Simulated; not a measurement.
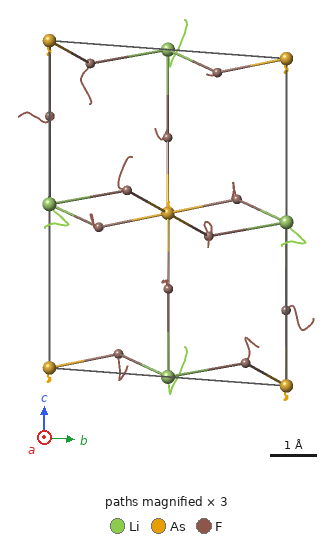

A Born-Oppenheimer molecular dynamics run of a 16-atom cell of LiAsF$_{6}$ (set up in R-3), 66 fs long. Lines trace each atom's path, in the colour of its element; spheres stand at the starting positions. The excursions are magnified 3 times. Seen along the a axis in the simulation cell.

Method: DFT PBE, scalar-relativistic, plane waves, PAW. Run with plane-wave cutoff 420 eV; k-point mesh 2 × 2 × 2; Fermi-Dirac smearing 0.0388 eV; volume 1.01 times that of the reference cell; Langevin thermostat (NVT); set temperature 450 K; time step 1.5 fs; friction 0.005 per fs.

Describe the motion.

In the second half of the run the atoms are, in the root-mean-square, this far from where they began (common drift taken out): Li 0.20 Å, F 0.16 Å, As 0.09 Å. The run lasts only 66 fs, too short to tell vibration from diffusion.

The run took roughly 2.4 core-minutes on a shared host.
